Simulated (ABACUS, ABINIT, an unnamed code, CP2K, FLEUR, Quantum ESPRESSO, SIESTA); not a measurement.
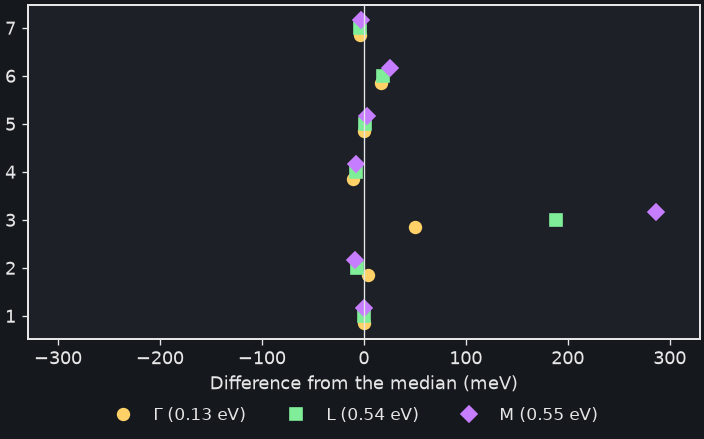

Lowest conduction level at each named k point, counted from the valence-band top at Γ, for hexagonal-diamond (lonsdaleite-type) Ge, space group P6_3/mmc, 4 atoms in the cell; a = 3.998 Å, c = 6.599 Å (hexagonal axes). Seven programs ran PBE (no spin polarisation, no spin-orbit coupling) on the same cell and 8×8×4 k mesh. The plot shows each result less the median of the plane-wave and all-electron runs, which the legend gives.

**The programs are ABACUS, ABINIT, unnamed-code LAPW, CP2K, FLEUR, Quantum ESPRESSO and SIESTA. Which number lies farthest out, and which program is it likely to be?**

Number 3, off by +287 meV at M; it is SIESTA (local basis). The numbers: 1 ABACUS; 2 CP2K; 3 SIESTA; 4 FLEUR; 5 Quantum ESPRESSO; 6 ABINIT; 7 unnamed-code LAPW.

The plane-wave and all-electron programs (ABACUS, FLEUR, Quantum ESPRESSO, ABINIT and unnamed-code LAPW) agree within 35 meV at these points.

| program | kind | valence electrons | Γ (eV) | L (eV) | M (eV) |
| --- | --- | --- | --- | --- | --- |
| ABACUS | plane waves | 56 | 0.126 | 0.544 | 0.548 |
| CP2K | local basis | 16 | 0.129 | 0.538 | 0.540 |
| SIESTA | local basis | 56 | 0.175 | 0.733 | 0.835 |
| FLEUR | all-electron | – | 0.114 | 0.536 | 0.540 |
| Quantum ESPRESSO | plane waves | 56 | 0.125 | 0.546 | 0.552 |
| ABINIT | plane waves | 56 | 0.142 | 0.563 | 0.574 |
| unnamed-code LAPW | all-electron | – | 0.121 | 0.541 | 0.546 |

Settings. PseudoDojo NC SR 0.4.1 PBE standard, 1075 eV cutoff, Fermi-Dirac smearing of 0.05 eV (ABACUS 3.10.1). POTENTIAL_UZH Ge GTH-PBE-q4; TZVP-MOLOPT-PBE-GTH basis, Fermi-Dirac smearing of 0.05 eV (CP2K). PseudoDojo 0.4 standard (PBE files), DZP (energy shift 0.002 Ry) basis, Fermi-Dirac smearing of 0.05 eV (SIESTA 5.4.2). all-electron, Fermi-Dirac smearing of 0.05 eV (FLEUR). SSSP 1.3 efficiency PBE, 748 eV cutoff, Fermi-Dirac smearing of 0.05 eV (Quantum ESPRESSO 7.5). JTH PAW PBE v2.0, 599 eV cutoff, Fermi-Dirac smearing of 0.05 eV (ABINIT 10.8.3 (patched build)). all-electron LAPW, Fermi-Dirac smearing of 0.05 eV (unnamed code).

Spin-orbit coupling is left out, which matters for Ge. LDA, GGA and most meta-GGA functionals understate gaps. This isn't the form of Ge at room conditions, which is diamond. SIESTA and CP2K: the basis of atomic orbitals isn't converged, which shifts gaps and empty levels.

Wall time with 4 atoms in the input: PBE single point in the unnamed code, 20 s on 2 threads. The hosts were shared, so the times are rough. The unnamed code was a development build.
